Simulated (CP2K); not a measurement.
## TiNb: 6 runs along one coordinate

System: TiNb (Cmmm, 2 atoms in the cell).
Method: Kohn-Sham DFT of a periodic cell, PBEsol, GTH-PBE with UZH-TZVP basis, no spin polarisation (CP2K 2026.2).

The 6 runs differ only in the geometry, by an even scaling of the cell at fixed fractional positions. The structure derives from a Materials Project entry.

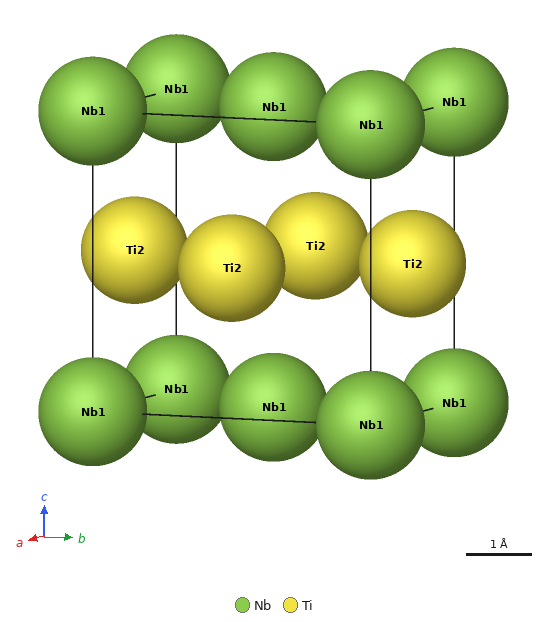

Figure 1. The structure of run 4 (spheres-only view of the cell 2 times as large as that of the calculation, set on its symmetry axes, seen slightly off an axis; atoms are numbered from 1 in the order of the input). An atom can appear more than once, as a periodic image.

### Input of run 4
```
&GLOBAL
  PROJECT tinb_eos
  RUN_TYPE ENERGY_FORCE
  PRINT_LEVEL LOW
&END GLOBAL
&FORCE_EVAL
  METHOD QS
  STRESS_TENSOR ANALYTICAL
  &DFT
    BASIS_SET_FILE_NAME BASIS_MOLOPT_UZH
    POTENTIAL_FILE_NAME POTENTIAL_UZH
    WFN_RESTART_FILE_NAME previous-RESTART.kp
    &MGRID
      CUTOFF 450
      REL_CUTOFF 60
      NGRIDS 5
    &END MGRID
    &QS
      METHOD GPW
      EPS_DEFAULT 1.0E-10
    &END QS
    &KPOINTS
      SCHEME MONKHORST-PACK 10 10 6
      GAMMA_CENTERED T
      SYMMETRY T
      SYMMETRY_BACKEND SPGLIB
    &END KPOINTS
    &SCF
      SCF_GUESS RESTART
      EPS_SCF 1.0E-6
      MAX_SCF 100
      ADDED_MOS 16
      CHOLESKY OFF
      EPS_EIGVAL 1.0E-7
      &DIAGONALIZATION ON
        ALGORITHM STANDARD
      &END DIAGONALIZATION
      &MIXING ON
        METHOD BROYDEN_MIXING
        ALPHA 0.4
        BETA 1.5
        NBUFFER 8
      &END MIXING
      &SMEAR ON
        METHOD FERMI_DIRAC
        ELECTRONIC_TEMPERATURE [K] 580.226
      &END SMEAR
    &END SCF
    &XC
      &XC_FUNCTIONAL
        &GGA_X_PBE_SOL
        &END GGA_X_PBE_SOL
        &GGA_C_PBE_SOL
        &END GGA_C_PBE_SOL
      &END XC_FUNCTIONAL
    &END XC
    &PRINT
      &KPOINTS ON
      &END KPOINTS
      &MULLIKEN ON
      &END MULLIKEN
      &MO ON
        ENERGIES T
        OCCUPATION_NUMBERS T
        &EACH
          QS_SCF 0
        &END EACH
        ADD_LAST NUMERIC
      &END MO
    &END PRINT
  &END DFT
  &SUBSYS
    &CELL
      ABC 2.8589201869 2.8589201870 4.6767147208
      ALPHA_BETA_GAMMA 90.0000000000 90.0000000000 109.4086681159
      PERIODIC XYZ
    &END CELL
    &COORD
      SCALED
      Nb  0.0000000000 0.0000000000 0.0000000000
      Ti  0.5000000000 0.5000000000 0.5000000000
    &END COORD
    &KIND Nb
      BASIS_SET TZVP-MOLOPT-PBE-GTH-q13
      POTENTIAL GTH-PBE-q13
    &END KIND
    &KIND Ti
      BASIS_SET TZVP-MOLOPT-PBE-GTH-q12
      POTENTIAL GTH-PBE-q12
    &END KIND
    &PRINT
      &ATOMIC_COORDINATES ON
      &END ATOMIC_COORDINATES
      &CELL ON
      &END CELL
    &END PRINT
  &END SUBSYS
  &PRINT
    &FORCES ON
    &END FORCES
    &STRESS_TENSOR ON
    &END STRESS_TENSOR
  &END PRINT
&END FORCE_EVAL
```

Command:
```bash
OMP_NUM_THREADS=1 cp2k.psmp -i tinb_eos.inp -o tinb_eos.out
```

Lattice vectors (Å) and fractional positions of run 4:
```
   2.858920    0.000000    0.000000
  -0.950030    2.696455    0.000000
   0.000000    0.000000    4.676715
Nb  0.000000  0.000000  0.000000
Ti  0.500000  0.500000  0.500000
```

Run 2 has the same physical settings and fractional positions; its lattice vectors (Å) are:
```
   2.801726    0.000000    0.000000
  -0.931024    2.642511    0.000000
   0.000000    0.000000    4.583155
```

### Results, with one run withheld

| run | volume per atom (Å³) | free energy per atom, from the lowest run given (meV) | pressure (GPa) |
| --- | --- | --- | --- |
| 1 | 16.612 | 2.34 | 3.69 |
| 2 | 16.966 | ? | ? |
| 3 | 17.319 | 0.00 | −2.44 |
| 4 | 18.026 | 22.48 | −7.54 |
| 5 | 18.380 | 41.57 | −9.75 |
| 6 | 18.733 | 65.33 | −11.76 |

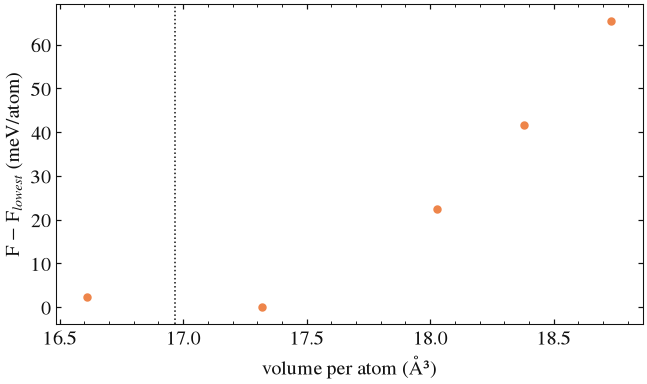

Figure 2. Free energy per atom of the runs given; the dotted line marks run 2.

Fit the runs given and predict run 2.

A cubic polynomial in V^(−2/3) (the Birch–Murnaghan form), fitted to the 5 runs given, misses them by at most 0.03 meV per atom. With x = V^(−2/3) − 0.14676 Å⁻², it reads F = 12.358 − 6731.6 x + 7.7583e+05 x² − 8.3042e+05 x³ (meV per atom). At run 2 it gives −2.23 meV per atom, and the run itself gives −2.21. The slope of the fit gives a pressure −dF/dV of 0.47 GPa there, and the run prints 0.48 GPa. The fit has its minimum at 17.021 Å³ per atom, where V d²F/dV² gives 146 GPa. Cell shape and fractional positions are held, so this is the stiffness under even scaling; the relaxed bulk modulus wasn't computed.

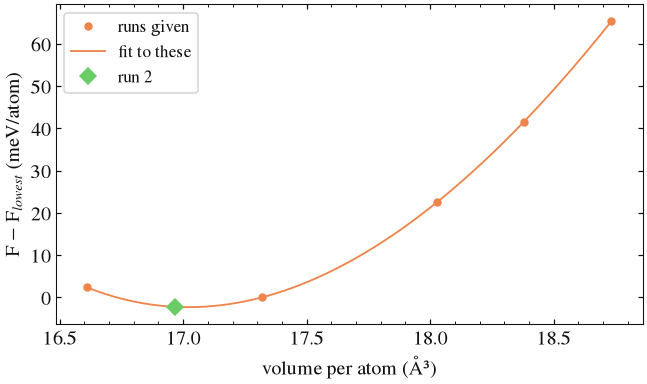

Figure 3. The fit and the withheld run.

### Some lines of the output (run 2)
```
[...]
 CELL| Volume [angstrom^3]:                                            33.931814
 CELL_REF| Volume [angstrom^3]:                                        33.931814
                        Smear method:                                FERMI_DIRAC
  Step     Update method      Time    Convergence         Total energy    Change
  Fermi energy:                                                 0.48146206484834
  Total energy:                                              -114.51949603277114
  Total energy (extrapolated to T->0):                       -114.51900559370492
 MO| E(Fermi):            0.481462 a.u.         13.101249 eV
```

Timing: 6 timed runs behind this (PBEsol single point; inputs of 2 atoms) took 85 s to 2.4 min of wall time each (median 2.2 min), on one thread of Arm Neoverse V2. The hosts were shared, so the times are rough.
